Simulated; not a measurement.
Take the following structure.

```
C Si O
1.0
     6.15000    0.00000    0.00000
    -3.07500    5.32606    0.00000
     0.00000    0.00000   25.89664
C Si O
12 12 3
Direct
  0.50000 0.00000 0.36068
  0.50000 0.50000 0.36068
  0.00000 0.00000 0.36068
  0.00000 0.50000 0.36068
  0.66667 0.83333 0.45764
  0.66667 0.33333 0.45764
  0.16667 0.83333 0.45764
  0.16667 0.33333 0.45764
  0.85629 0.68223 0.56321
  0.80935 0.15640 0.54859
  0.33868 0.65594 0.56109
  0.32885 0.16426 0.55031
  0.16667 0.83333 0.38492
  0.16667 0.33333 0.38492
  0.66667 0.83333 0.38492
  0.66667 0.33333 0.38492
  0.33414 0.66487 0.48376
  0.33250 0.16673 0.47967
  0.83783 0.67001 0.48466
  0.83021 0.16573 0.47876
  0.51467 0.47843 0.58045
  0.48823 0.99779 0.57560
  0.99847 0.45952 0.58330
  0.00843 0.04073 0.57785
  0.62945 0.35762 0.63274
  0.49210 0.07922 0.63932
  0.07259 0.26778 0.62538
```

Q: Describe what this structure looks like.

A: The structure is one of Si4C4O. One cell contains 12 Si, 12 C, 3 O, 27 atoms in all.

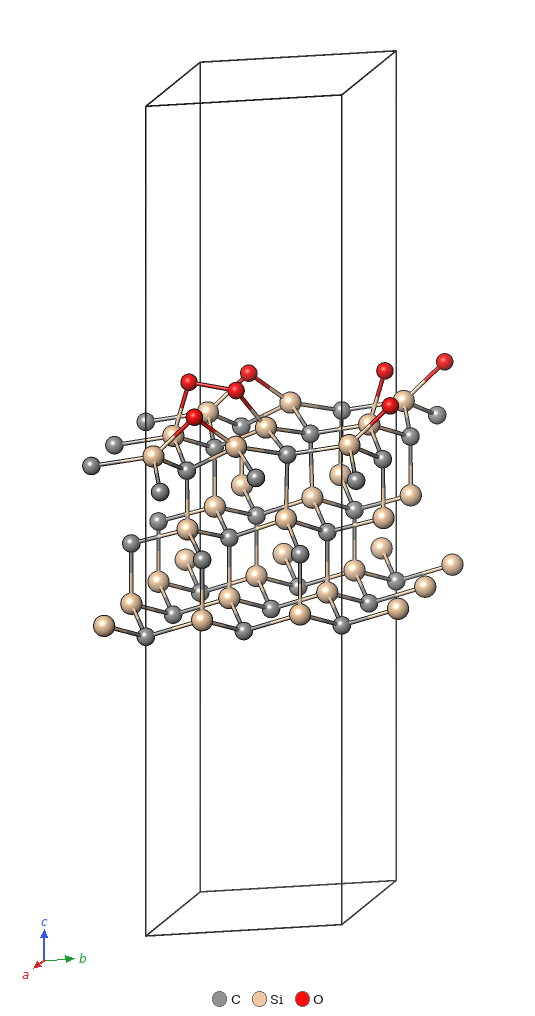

The image is a ball-and-stick drawing of a crystal, viewed slightly off an axis. The lines enclose the simulation cell; boundary atoms appear with their images. Outside the box, the atoms bonded to those within are drawn.

The structure comes from a structure as deposited in the Crystallography Open Database, from which, or from its relaxed cell, a slab was cut and an adsorbate added. The atoms were relaxed in a fixed cell with the program, DFT PBE+D3(BJ), scalar-relativistic, plane waves, PAW, but for twelve held in place.

Some atoms were held in place while the others relaxed, and force components of up to 2.8 eV/Å remain on the held ones.

Timing: the PBE+D3(BJ) relaxation behind this (27 atoms in its input) took 20 min of wall time on 2 threads of Intel Xeon Platinum 8488C (Sapphire Rapids), with a peak memory of 1.3 GiB. Command: `dft run input.yaml --threads 2 --pin off --max-ram 6144MiB --backend cpu --events-out ev --progress --plain --runs-dir out`. The host was shared, so the time is rough. The program was a development build.
